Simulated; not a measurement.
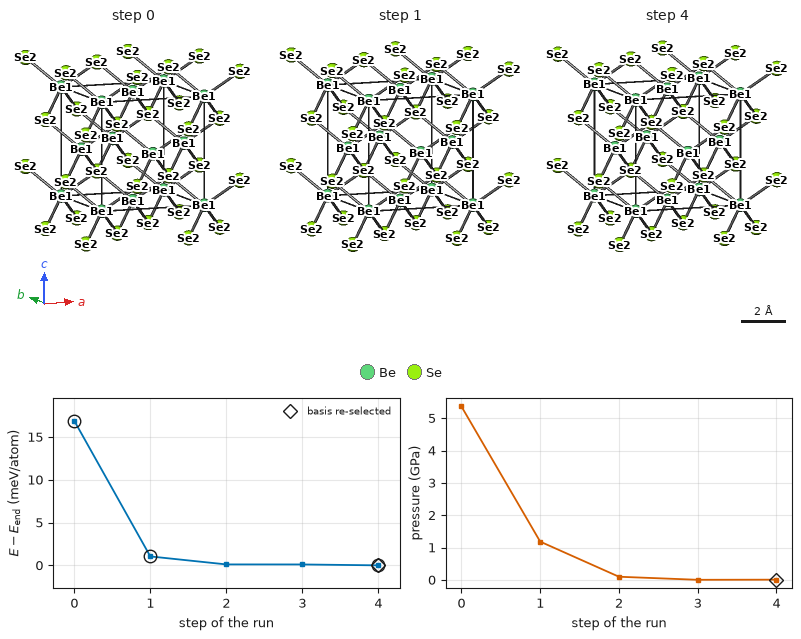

Frames of a relaxation of a crystal of BeSe (built on the measured structure type), marked on the history of the run. Style: ball-and-stick. Shown: the conventional cell (4 times the calculation's cell), slightly off an axis. Lengths and directions refer to the drawn axes.

Theory: DFT, PBE, plane waves, PAW.

The input:
```yaml
crystal:
  lattice:
    - [0.0, 2.535, 2.535]
    - [2.535, 0.0, 2.535]
    - [2.535, 2.535, 0.0]
  atoms:
    - { symbol: Be, position: [0.0, 0.0, 0.0] }
    - { symbol: Se, position: [0.25, 0.25, 0.25] }
kpoints:
  mp_grid: { grid: [8, 8, 8] }
hamiltonian:
  xc: pbe
scf:
  occupations: { method: fermi_dirac, width: 0.02 }
relax:
  f_tol: 0.005
  cell: {}
output:
  write_density: true
  write_potential: true
  elf: true
  volumetric_format: npy
```

Command:
```bash
dft run input.yaml --threads 2 --pin off --max-ram 2211MiB --backend cpu --events-out ev --progress --plain --runs-dir out
```

### Describe the path.

No atom moves by more than 0.005 Å relative to the cell. The drawn cell changes as follows: a = b = c 5.070 → 5.178 Å (+2.1 %); the volume changes by +6.5 %. Among the contacts that change: Be1–Se2 2.195 → 2.242 Å. The space group stays F-43m (No. 216). Over 3 accepted moves (4 points after the start) the energy falls by 16.9 meV per atom. All forces vanish by symmetry, so only the cell relaxes. The pressure goes from 5.36 to 0.01 GPa. The SCF was repeated once at an unchanged geometry on a basis and grid sized afresh for the cell, which shifted the energy by 0.1 meV per atom at most. The run took 3.9 s on 2 threads of Arm Neoverse V1, on a shared host, peak memory 0.31 GiB. From step 0 to 1: volume +4.9 %, energy −15.8 meV per atom. From step 1 to 4: volume +1.5 %, energy −1.0 meV per atom.

```json
{"step": "0", "E − E(0), meV/atom": "0.00", "pressure, GPa": "5.36", "volume, Å³/atom": "16.290", "note": ""}
{"step": "1", "E − E(0), meV/atom": "-15.84", "pressure, GPa": "1.18", "volume, Å³/atom": "17.088", "note": ""}
{"step": "2", "E − E(0), meV/atom": "-16.77", "pressure, GPa": "0.10", "volume, Å³/atom": "17.329", "note": ""}
{"step": "3", "E − E(0), meV/atom": "-16.78", "pressure, GPa": "0.00", "volume, Å³/atom": "17.351", "note": ""}
{"step": "4", "E − E(0), meV/atom": "-16.88", "pressure, GPa": "0.01", "volume, Å³/atom": "17.351", "note": "same geometry, new basis"}
```
